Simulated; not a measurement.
System: WS₂, space group R3m (No. 160).

Input file:
```
crystal:
  lattice:
    - [1.5650166889, 0.9035628067, 6.0578742266]
    - [-1.5650166889, 0.9035628067, 6.0578742266]
    - [0.0, -1.8071256131, 6.0578742266]
  atoms:
    - { symbol: W, position: [0.0006584952, 0.0006584952, 0.0006584952] }
    - { symbol: S, position: [0.248175008, 0.248175008, 0.248175008] }
    - { symbol: S, position: [0.4198664967, 0.4198664967, 0.4198664967] }
basis:
  ecutwfc: 420
kpoints:
  mp_grid: { grid: [12, 12, 12] }
hamiltonian:
  xc: lda
scf:
  occupations: { method: fixed }
output:
  eigenvalues: true
phonons:
  method: dfpt
  dielectric: true
  rigid_motions: translations
  eigenvectors: true
```

Launched with:
```bash
dft run input.yaml --threads 1 --pin off --max-ram 3072MiB --backend cpu --events-out ev --progress --plain --runs-dir out
```

Calculation: optical phonons of an insulator on the approach to the zone centre along x, y and z with the field of polar modes, imaginary frequencies are negative; plane waves with PAW datasets. Level: LDA, no spin polarisation.

wave cutoff 420 eV; k mesh 12×12×12; occupations fixed; pressure 0 GPa.

Predict the polar optical modes, transverse and longitudinal, for each direction of approach to the zone centre.

Along x the polar lines lie at 358.0, 358.9, 437.5 cm⁻¹; along y the polar lines lie at 358.0, 358.9, 437.5 cm⁻¹; along z the polar lines lie at 358.0, 438.8 cm⁻¹ (lines above 2 % of the strongest).

| at | frequency (cm⁻¹) | degeneracy | dipole strength ((D/Å)²/amu) |
| --- | --- | --- | --- |
| x | 301.0 | 1 | 0 |
| x | 301.0 | 1 | 0 |
| x | 358.0 | 1 | 0.23 |
| x | 358.9 | 1 | 0.23 |
| x | 423.3 | 1 | 0.001 |
| x | 437.5 | 1 | 0.201 |
| y | 301.0 | 1 | 0 |
| y | 301.0 | 1 | 0 |
| y | 358.0 | 1 | 0.23 |
| y | 358.9 | 1 | 0.23 |
| y | 423.3 | 1 | 0.001 |
| y | 437.5 | 1 | 0.201 |
| z | 301.0 | 2 | 0 |
| z | 358.0 | 2 | 0.461 |
| z | 423.3 | 1 | 0.001 |
| z | 438.8 | 1 | 0.202 |

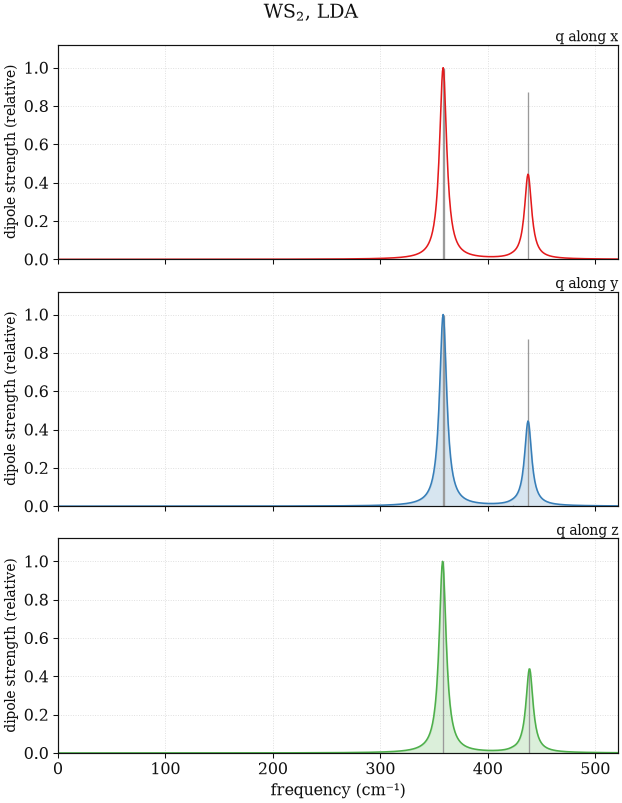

Lines are broadened by Lorentzians of 8 cm⁻¹ full width; each panel is scaled to its strongest line.

Time and hardware: the LDA phonon run behind this took 13 min of wall time on one thread of Arm Neoverse V2, with a peak memory of 1.7 GiB. The host was shared, and the program was a development build.
